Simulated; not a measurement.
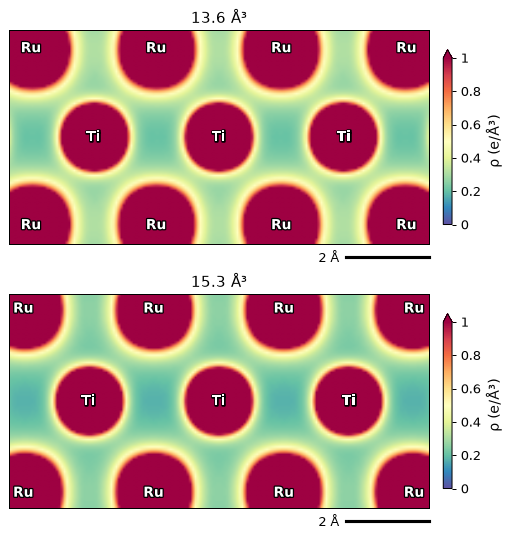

TiRu. The valence pseudo-density of cells scaled evenly to different volumes (given per atom above each panel), on the (101̄) plane of each (indices in the axes of the cell below), at one length scale and on one colour scale.

Computed without spin polarisation.

Method: DFT r2SCAN, scalar-relativistic, plane waves, PAW.

In a PAW calculation such maps are meaningful between the atoms, not at the nuclei.

The largest cell:

```yaml
crystal:
  lattice:
    - [3.12627, 0.00000, 0.00000]
    - [0.00000, 3.12627, 0.00000]
    - [0.00000, 0.00000, 3.12627]
  atoms:
    - { symbol: Ti, position: [0.50000, 0.50000, 0.50000] }
    - { symbol: Ru, position: [0.00000, 0.00000, 0.00000] }
```

| volume (Å³/atom) | Ti–Ru contact in the plane (Å) | ρ at its midpoint (e/Å³) | pressure (GPa) | 
| --- | --- | --- | --- |
| 13.55 | 2.601 | 0.370 | 16.2 | 
| 14.41 | 2.655 | ? | ? | 
| 15.28 | 2.707 | 0.314 | −11.8 | 

**Estimate the missing row, and compare with the calculation.**

Over the known rows ln ρ falls by 1.55 per Å of Ti–Ru distance (the line through the two), which gives 0.340 e/Å³ at 2.655 Å; the calculation gives 0.340 e/Å³. For the pressure, a straight line in volume between the neighbouring rows gives 2.3 GPa; the calculation gives 0.0, lower because pressure rises ever faster on compression.

Timing: 3 timed runs behind this (r2SCAN single point; inputs of 2 atoms) took 9.8 to 29 s of wall time each, on one thread of Arm Neoverse V1. Launch command: `dft run input.yaml --threads 1 --pin off --max-ram 2560MiB --backend cpu --events-out ev --progress --plain --runs-dir out`. The hosts were shared with other jobs. The program was a development build.
